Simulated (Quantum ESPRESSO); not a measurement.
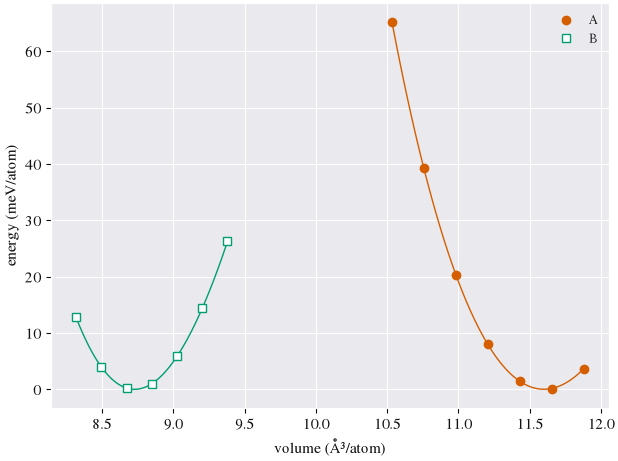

The figure compares two calculations of the energy against volume, each curve from its own zero. The first is for AlCo, space group Pm-3m (No. 221).

The cell holds 2 atoms.

Method: plane-wave DFT, collinear spins; energies at scaled volumes of the given cell, shape and fractions fixed, counted from the fit's minimum, third-order Birch-Murnaghan fit (Quantum ESPRESSO 7.5). Level: PBE, collinear spin.

k mesh 9×9×9; occupations Fermi–Dirac; smearing width 0.05 eV; potentials SSSP 1.3 efficiency PBE; wave cutoff 748.3 eV; density cutoff 5987 eV.

In the second, Al is replaced by Be on all its sites, which gives BeCo in the same structure.

Which of A and B is the second calculation, and what did the change do?

B. The equilibrium volume falls from 11.60 to 8.73 Å³/atom (−25 %) and the bulk modulus rises from 180 to 196 GPa (+8.9 %).

V0 and the bulk modulus come from third-order Birch–Murnaghan fits.

Run times: of two timed runs behind this (PBE equation of state; inputs of 2 atoms), the shorter took 4.1 min of wall time and the longer 4.8 min, on one thread of Arm Neoverse V1 or Intel Xeon Platinum 8488C (Sapphire Rapids). Launch command: `OMP_NUM_THREADS=1 pw.x -in pw.in > pw.out`. The hosts were shared with other jobs.
